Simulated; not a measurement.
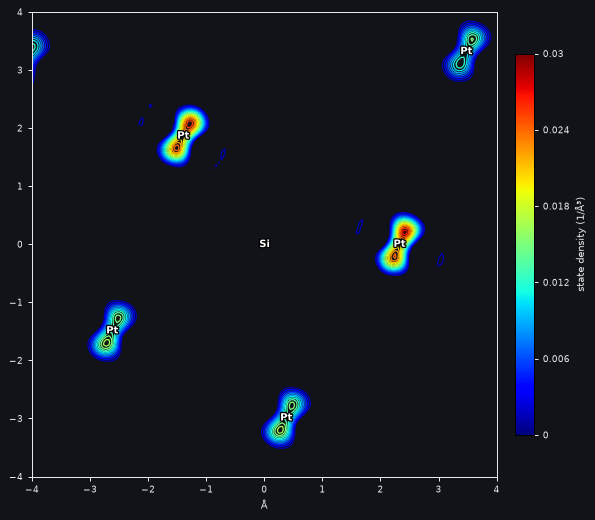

The picture shows: Interstitial Si in PtS (64-site supercell, relaxed). Density of the Kohn–Sham states between −0.27 and −0.21 eV from the Fermi level (set midway between the highest filled and lowest empty level), scaled to one electron: a map on a plane through the defect site (centre) and two of its neighbours; periodic copies of the defect may show near the edges.

Host space group P4_2/mmc; k mesh 1×1×1 (Γ alone, too coarse to place levels well against the band edges), Gaussian smearing of 0.05 eV; spin-polarised. The Si atom has relaxed 0.9 Å away from where it was put; distances are from its end position. The host cell comes from a database of computed structures, not from a measurement. The defect started at one place with small seeded moments; other sites and spin states weren't tried.

The calculation used DFT PBE, scalar-relativistic, plane waves, PAW.

The plotted fields are those of the smooth pseudo-waves, so they aren't physical inside the PAW spheres.

Q: Is this a localised defect state, and where does it sit?

A: The summed density of these states is spread over much of the cell: about 15 % lies on the seven atoms within 2.6 Å of the site, out of 65.
- Shares are sums over atomic cells sized by the Bader volumes.
- Projected on a minimal set of atomic orbitals, a measure other than the cells, its character is Pt 5d (70 %) and S 3s (25 %).
- The window holds 2 spin-orbitals, filled.
- The perfect supercell's gap on this k mesh is 0.5 eV (semilocal functionals narrow gaps, and a coarse mesh can miss the band edges).

Run times: 75 s (state densities), 7 s (perfect supercell) and 2.3 min (neutral defect), on 8 threads of Intel(R) Xeon(R) Platinum 8488C (Sapphire Rapids), with other jobs on the host.
